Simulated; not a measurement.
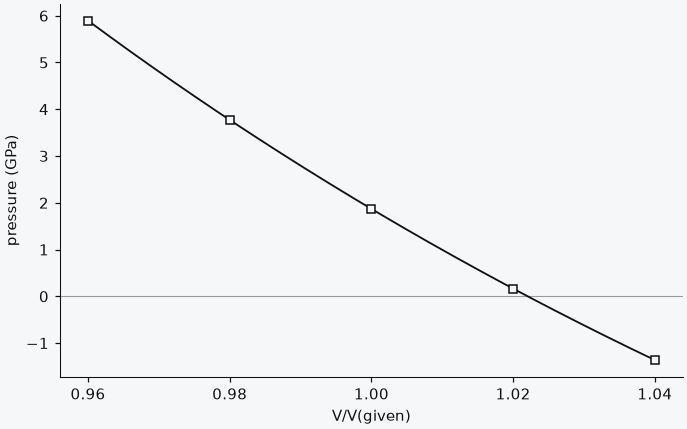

Method: periodic Kohn-Sham DFT of a crystal at fixed atoms, scaled to the stated factor times the given cell; pressure positive in compression. Level: PBE.

method frozen-core PAW; relativity scalar; k mesh 12×12×12; occupations Fermi–Dirac; smearing width 0.03 eV; wave cutoff 420 eV; PAW set soft_2.

Structure:
```yaml
crystal:
  lattice:
    - [3.41200, 0.00000, 0.00000]
    - [0.00000, 3.41200, 0.00000]
    - [0.00000, 0.00000, 3.41200]
  atoms:
    - { symbol: Sc, position: [0.50000, 0.50000, 0.50000] }
    - { symbol: Ag, position: [0.00000, 0.00000, 0.00000] }
```

Figure. Pressure against V/V(given) for ScAg, space group Pm-3m (No. 221).

V(given) is 19.86 Å³/atom.

The pressure falls from 5.895 GPa at V/V(given) 0.96 to −1.364 GPa at 1.04, and changes sign near 1.02. The volume at zero pressure from a fit of the pressures is 20.3 Å³/atom. The bulk modulus from that fit is 81.5 GPa.

Input of one of the runs behind the figure:
```
crystal:
  lattice:
    - [3.412, 0.0, 0.0]
    - [0.0, 3.412, 0.0]
    - [0.0, 0.0, 3.412]
  atoms:
    - { symbol: Sc, position: [0.5, 0.5, 0.5] }
    - { symbol: Ag, position: [0.0, 0.0, 0.0] }
kpoints:
  mp_grid: { grid: [12, 12, 12] }
  band_path:
    path:
      - [0.0, 0.0, 0.0]
      - [0.0, 0.5, 0.0]
      - [0.5, 0.5, 0.0]
      - [0.0, 0.0, 0.0]
      - [0.5, 0.5, 0.5]
      - [0.0, 0.5, 0.0]
      - [0.5, 0.5, 0.5]
      - [0.5, 0.5, 0.0]
    npoints: 8
scf:
  occupations: { method: fermi_dirac, width: 0.03 }
hamiltonian:
  xc: pbe
  pseudopotentials: { kind: paw }
output:
  forces: true
  stress: true
  eigenvalues: true
  efg: { contact_densities: true }
  populations: true
  bader: true
  dos: { projected: true, de: 0.2, e_range: [-14, 8] }
```

Timing: 5 timed runs behind this (inputs of 2 atoms) took 2.7 to 9.6 s of wall time each (median 2.7 s), on one thread (processor not recorded). The program was a development build.
